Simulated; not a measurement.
## ZnInGaO4: 9 runs along one coordinate

System: ZnInGaO4 (R3m, 7 atoms in the cell).
Method: DFT PBE, scalar-relativistic, plane waves, PAW, no spin polarisation.

The 9 runs differ only in the geometry, by a shift of atoms along one path in a fixed cell. The shift s is measured from run 5: In2 moves along the Cartesian direction (0.00, 0.00, 1.00). The structure derives from a Materials Project entry.

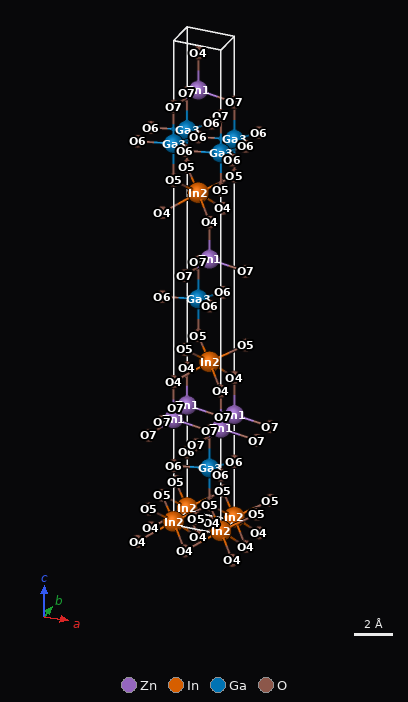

Figure 1. The structure of run 5 (ball-and-stick view of the cell 3 times as large as that of the calculation, set on its symmetry axes, seen slightly off an axis; bonded neighbours outside the cell are drawn too; atoms are numbered from 1 in the order of the input). An atom can appear more than once, as a periodic image.

### Input of run 5
```yaml
crystal:
  lattice:
    - [1.6803268679, 0.9701371695, 8.713405462]
    - [-1.6803268679, 0.9701371695, 8.713405462]
    - [0.0, -1.940274339, 8.713405462]
  atoms:
    - { symbol: Zn, position: [0.218382, 0.218382, 0.218382] }
    - { symbol: In, position: [0.006593523, 0.006593523, 0.006593523] }
    - { symbol: Ga, position: [0.787034, 0.787034, 0.787034] }
    - { symbol: O, position: [0.295143, 0.295143, 0.295143] }
    - { symbol: O, position: [0.711358, 0.711358, 0.711358] }
    - { symbol: O, position: [0.121717, 0.121717, 0.121717] }
    - { symbol: O, position: [0.863599, 0.863599, 0.863599] }
basis:
  ecutwfc: 420
kpoints:
  mp_grid: { grid: [12, 12, 12] }
hamiltonian:
  xc: pbe
scf:
  occupations: { method: gaussian, width: 0.05 }
output:
  forces: true
  stress: true
  eigenvalues: true
```

Command:
```bash
dft run input.yaml --threads 2 --pin off --max-ram 5120MiB --backend cpu --events-out ev --progress --plain --runs-dir out
```

Run 6 differs from it as follows:
```diff
-    - { symbol: In, position: [0.006593523, 0.006593523, 0.006593523] }
+    - { symbol: In, position: [0.0085062846, 0.0085062846, 0.0085062846] }
```

### Results, with one run withheld

```csv
run,shift s of In2 (Å),"free energy per atom, from the lowest run given (meV)",pressure (GPa),gap on the mesh (eV),force along the path (eV/Å)
1,−0.4000,98.48,0.98,0.50,4.494
2,−0.3000,43.74,0.05,1.02,3.138
3,−0.2000,9.52,−0.49,1.11,1.633
4,−0.0500,0.00,−0.49,1.03,−0.755
5,0.0000,8.25,−0.27,0.99,−1.553
6,0.0500,?,?,?,?
7,0.1000,41.58,0.50,0.81,−3.100
8,0.1500,66.36,1.05,0.64,−3.834
9,0.2000,96.26,1.71,0.42,−4.532
```

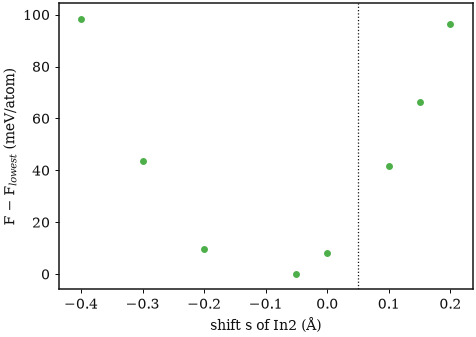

Figure 2. Free energy per atom of the runs given; the dotted line marks run 6.

What should run 6 give?

A cubic polynomial in the coordinate, fitted to the 8 runs given, misses them by at most 0.45 meV per atom. With x = s + 0.0625, it reads F = −0.77109 + 76.52 x + 1112.1 x² + 36.623 x³ (meV per atom). At run 6 it gives 21.96 meV per atom, and the run itself gives 22.15. The slope of the fit gives a force −dF/ds of −2.297 eV/Å along the path (summed over the atoms that move), and the printed forces give −2.337 eV/Å. The fit has its minimum at s = −0.0970 Å. The gap on the mesh lies between 0.42 eV (run 9) and 1.11 eV (run 3); run 6 has 0.92 eV. These are gaps of this functional on this mesh, which can miss the band edges; they aren't the measured gap.

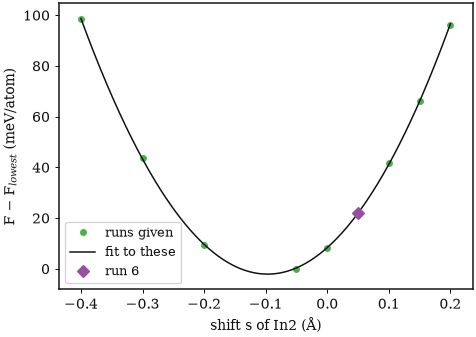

Figure 3. The fit and the withheld run.

### Output, shortened to warnings, some set-up lines, iterations and results (run 6)
```
Basis set: ecut = 420 eV, 1667 PW (Γ), FFT grids on a1−a3, a2−a3, a3, exchange–correlation on 48×48×120 points (8 copies of the dense FFT grid, shifted against one another)
Symmetry: 6 space group operations
k-points: 189 of 1728 (time reversal used)
Initial density: superposition of atomic densities (neutral atoms: chi_scale 0, normalization atom), corrected by the library's trained network
[...]
SCF iter   1: F=—  HF=-14970.907938 eV  |F-HF|=—  |Δ(HF+E_count)|=         —  Δρ=2.10e-3  dr2=5.35e-3  ethr=1.77e-3  ⟨swp⟩=6.0  Hψ=27478  notcnv=0  defer=2
SCF iter   2: F=—  HF=-14970.908078 eV  |F-HF|=—  |Δ(HF+E_count)|=   1.41e-4  Δρ=1.04e-3  dr2=1.45e-3  ethr=8.63e-6  ⟨swp⟩=2.1  Hψ=12821  notcnv=0  defer=31
SCF iter   3: F=—  HF=-14970.908055 eV  |F-HF|=—  |Δ(HF+E_count)|=   2.29e-5  Δρ=5.14e-4  dr2=3.32e-4  ethr=2.34e-6  ⟨swp⟩=2.1  Hψ=11715  notcnv=0  defer=7
SCF iter   4: F=—  HF=-14970.907980 eV  |F-HF|=—  |Δ(HF+E_count)|=   7.51e-5  Δρ=1.60e-4  dr2=1.95e-5  ethr=5.36e-7  ⟨swp⟩=2.0  Hψ=10740  notcnv=0  defer=7
SCF iter   5: F=—  HF=-14970.907942 eV  |F-HF|=—  |Δ(HF+E_count)|=   3.85e-5  Δρ=8.24e-5  dr2=5.12e-6  ethr=3.14e-8  ⟨swp⟩=2.0  Hψ=10100  notcnv=0  defer=7
SCF iter   6: F=—  HF=-14970.907942 eV  |F-HF|=—  |Δ(HF+E_count)|=   6.75e-7  Δρ=3.56e-5  dr2=1.14e-6  ethr=8.26e-9  ⟨swp⟩=2.0  Hψ=11930  notcnv=0  defer=7
SCF iter   7: F=—  HF=-14970.907943 eV  |F-HF|=—  |Δ(HF+E_count)|=   4.43e-7  Δρ=1.11e-5  dr2=1.17e-7  ethr=1.85e-9  ⟨swp⟩=2.0  Hψ=9912  notcnv=0  defer=7
SCF iter   8: F=-14970.907943 eV  HF=-14970.907943 eV  |F-HF|=2.03e-8  |Δ(HF+E_count)|=   1.58e-7  Δρ=7.10e-6  dr2=3.72e-8  ethr=1.61e-10  ⟨swp⟩=6.9  Hψ=28128  notcnv=0
SCF 1 converged in 8 iterations: F = -14970.907943 eV  dr2 = 3.72e-8
SCF converged after 8 iterations
Free energy (F): -14970.907943 eV
Harris-Foulkes:  -14970.907943 eV  (|F-HF|=2.03e-8)
Internal energy: -14970.907943 eV  (E = F + TS)
E sigma→0 (E₀):  -14970.907943 eV
Fermi energy:    8.441583 eV
--- Per-component energies (eV) ---
  E_band       = -12.799849
  E_kinetic    = 1190.748771
  E_local      = -5993.133116  (includes V_loc(G=0)·N_el)
  E_nonlocal   = 1616.343756
  E_hartree    = 2520.300976
  E_xc         = -711.415464
  E_vxc        = -579.937506  (∫ρ·V_xc dr)
  E_paw        = -8624.161837  (= ΣΔE_a)
  E_vpaw       = -1287.431716  (= ΣTr[D̂ρ^β])
  E_aug_tail   = 0.009180  (compensation charges beyond the density's cutoff)
  E_ewald      = -4969.600211
  E_smearing   = -0.000000  (= −TS)
  E_closure    = 0.000000  (closes the sum)
  Σ components = -14970.907943   (vs F -14970.907943, Δ=0.00e0)
--- Forces (eV/Å), atoms counted from 1 ---
  atom   1  Zn     0.00000000     0.00000000     0.59308778
  atom   2  In    -0.00000000     0.00000000    -2.33665229
  atom   3  Ga    -0.00000000    -0.00000000     0.70647546
  atom   4  O      0.00000000    -0.00000000     0.88686512
  atom   5  O      0.00000000    -0.00000000     0.98442822
  atom   6  O     -0.00000000     0.00000000    -0.42540129
  atom   7  O     -0.00000000     0.00000000    -0.40881200
  max |Σ_I F_I| component: 9.00e-6 eV/Å
--- Stress (GPa, compression-positive) ---
        0.932566       0.000000       0.000000
        0.000000       0.932566       0.000000
        0.000000       0.000000      -1.680751
  P = ⅓ Tr σ = 0.0615 GPa (0.615 kbar)
```

Time and hardware: 9 timed runs behind this (PBE single point; inputs of 7 atoms) needed 13 to 16 s of wall time each (median 14 s), on 2 threads of Intel Xeon 6975P-C (Granite Rapids). The hosts were shared, so the times are rough. The program was a development build.
